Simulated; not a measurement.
Cell and atoms:

```
CELL_PARAMETERS angstrom
3.84535 0.00000 0.00000
0.00000 3.84535 0.00000
0.00000 0.00000 18.24562
ATOMIC_POSITIONS crystal
Ti 0.00000 0.00000 0.41352
Ti 0.50000 0.50000 0.17722
Ti 0.00000 0.00000 0.88612
Ti 0.50000 0.50000 0.64982
Al 0.50000 0.50000 0.41352
Al 0.00000 0.00000 0.17722
Al 0.50000 0.50000 0.88612
Al 0.00000 0.00000 0.64982
Al 0.50000 0.00000 0.29537
Al 0.00000 0.50000 0.05907
Al 0.50000 0.00000 0.76797
Al 0.00000 0.50000 0.53167
Al 0.00000 0.50000 0.29537
Al 0.50000 0.00000 0.05907
Al 0.00000 0.50000 0.76797
Al 0.50000 0.00000 0.53167
```

Question: Give a crystallographic description of this input.

Answer: Formula: TiAl3. The structure has P4mm (No. 99) symmetry and a primitive tetragonal lattice. With Z = 4, the cell contains 4 Ti, 12 Al. The contacts within bonding distance build TiAl3 layers parallel to (001).

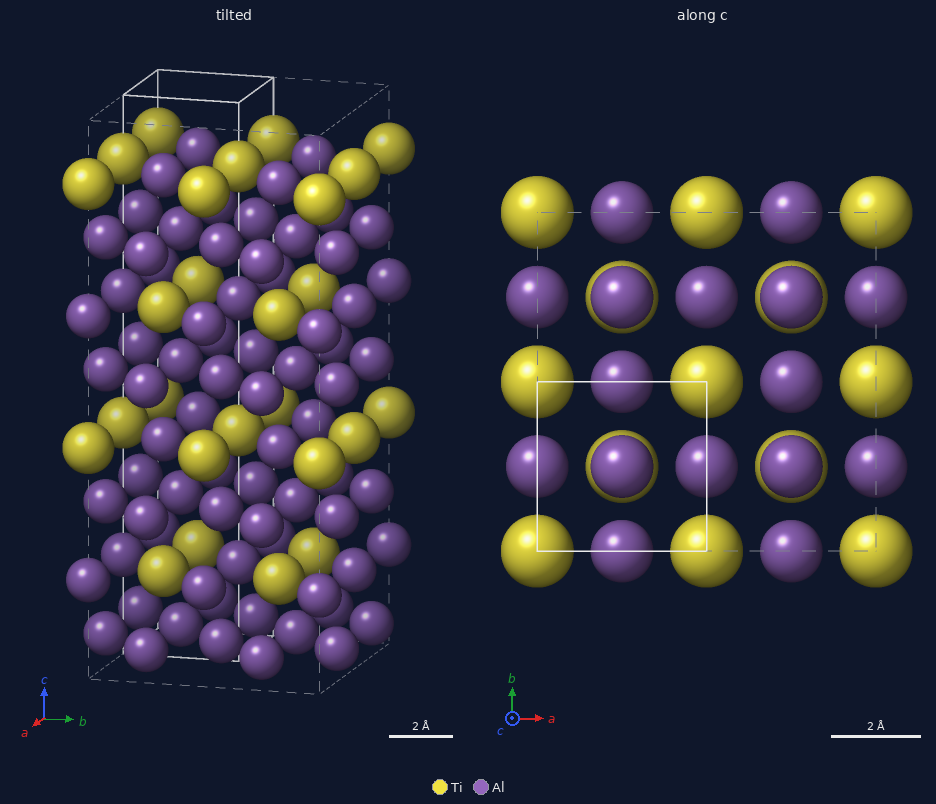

The figure gives a spheres-only picture of the atoms, viewed slightly off an axis and along the c axis. Shown are 2×2×1 repeats of the conventional unit cell, one of them outlined in solid lines. Colours: titanium yellow, aluminium purple.

Starting structure: a structure listed in the Materials Project. The crystal was then opened or pressed together across a cut. A calculation with the program used it as input.

At this level of theory the run's own cell isn't at rest (forces up to 1.3 eV/Å), so its distances can differ from those at equilibrium, the more so the softer the solid.

Timing: the PBE single point behind this (16 atoms in its input) took 48 s (wall time) on 2 threads of Intel Xeon Platinum 8259CL (Skylake/Cascade Lake), with a peak memory of 0.94 GiB. Launch command: `dft run input.yaml --threads 2 --pin off --max-ram 5120MiB --backend cpu --events-out ev --progress --plain --runs-dir out`. The host was shared, so the time is rough. The program was a development build.
